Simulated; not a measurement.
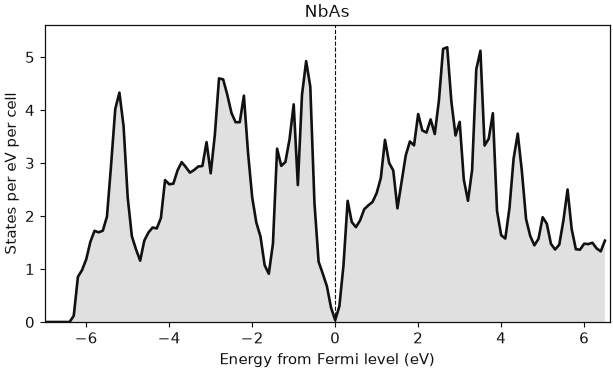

Density of states. Energies are counted from the Fermi level.

Input of the run:

```yaml
crystal:
  lattice:
    - [-1.72585, 1.72585, 5.84]
    - [1.72585, -1.72585, 5.84]
    - [1.72585, 1.72585, -5.84]
  atoms:
    - { symbol: Nb, position: [0.5, 0.0, 0.5] }
    - { symbol: Nb, position: [0.75, 0.75, 0.0] }
    - { symbol: As, position: [0.916, 0.416, 0.5] }
    - { symbol: As, position: [0.166, 0.166, 0.0] }
kpoints:
  mp_grid: { grid: [11, 11, 11] }
scf:
  occupations: { method: fermi_dirac, width: 0.05 }
hamiltonian:
  xc: pbesol
  pseudopotentials: { kind: all_electron, lapw: { basis_error: 0.002 } }
  hubbard:
    sites: [{ species: Nb, l: d, u_eff: 2 }]
    double_counting: fll
    projectors: ortho-atomic
output:
  forces: true
  stress: true
  eigenvalues: true
  dos: { projected: false, de: 0.1, e_range: [-10, 8] }
```

System: NbAs, space group I4_1md, 4 atoms in the primitive cell.

Level of theory: PBEsol, Nb d U = 2 eV, all-electron LAPW, no spin polarisation, no spin-orbit coupling, 11×11×11 k mesh in the self-consistent step, Fermi-Dirac smearing of 0.05 eV.

Q: Metal or insulator, and how many states lie at the Fermi level?

A: It is a metal. The density of states is about 0.17 per eV and cell at the Fermi level (mean within 0.1 eV) and changes fast nearby: within 0.3 eV it runs from 0.036 to 2.3 per eV and cell.

The density of states comes from the program's own step for it, whose mesh and broadening can differ from those of the self-consistent step. U is the effective U less J, on atomic orbitals that reach past the spheres. U without spin polarisation on a metal has little footing. The U is typed as a test and isn't derived for this compound. Spin-orbit coupling is left out, which matters for As.

The run behind this (4 atoms in its input) took 2.2 min on 2 threads of Arm Neoverse V2, with a peak memory of 1.1 GiB. Command: `dft run input.yaml --threads 2 --pin off --max-ram 8192MiB --backend cpu --events-out ev --progress --plain --runs-dir out`. The host was shared, and the program was a development build.
